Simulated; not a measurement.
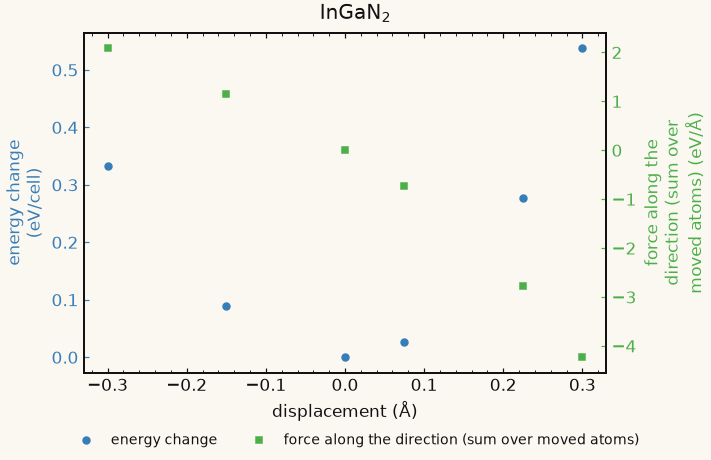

The picture above shows the energy change and force along the direction (sum over moved atoms) against displacement for InGaN₂, space group P3m1 (No. 156).

Structure:
```
CELL_PARAMETERS angstrom
3.35356 0.00000 0.00000
-1.67678 2.90426 0.00000
0.00000 0.00000 5.49971
ATOMIC_POSITIONS crystal
In 0.00000 0.00000 0.99711
Ga 0.66667 0.33333 0.49592
N 0.66667 0.33333 0.14601
N 0.00000 0.00000 0.60256
```

Calculation: all atoms of one element of a crystal moved along a line, all else fixed, by plane-wave density functional theory with PAW datasets, free energies less that of the undisturbed cell; scalar-relativistic. Level: PBEsol, no spin polarisation.

```tsv
setting	value
wave cutoff	420 eV
k mesh	12×12×6
occupations	Gaussian
smearing width	0.03 eV
k shift	(0, 0, 0) (mesh steps)
start	relaxed
moved element	Ga
direction	(0.7071, -0.7071, 0) (Cartesian unit vector)
```

Question: Is the given structure stable along this path?

Answer: Yes: the energy rises on both sides of the starting structure, which is therefore a minimum along this path.

Question: How does the force along the direction (sum over moved atoms) vary with displacement?

Answer: It falls from 2.08 eV/Å at displacement −0.300 Å to −4.23 eV/Å at 0.300 Å, and changes sign near 0.00 Å.

Run times: 6 of the runs behind this (PBEsol single point; inputs of 4 atoms) took 9.1 to 34 s of wall time each (median 30 s), on one thread of Intel Xeon 6975P-C (Granite Rapids). Launch command: `dft run input.yaml --threads 1 --pin off --max-ram 2560MiB --backend cpu --events-out ev --progress --plain --runs-dir out`. The hosts were shared, and the program was a development build.
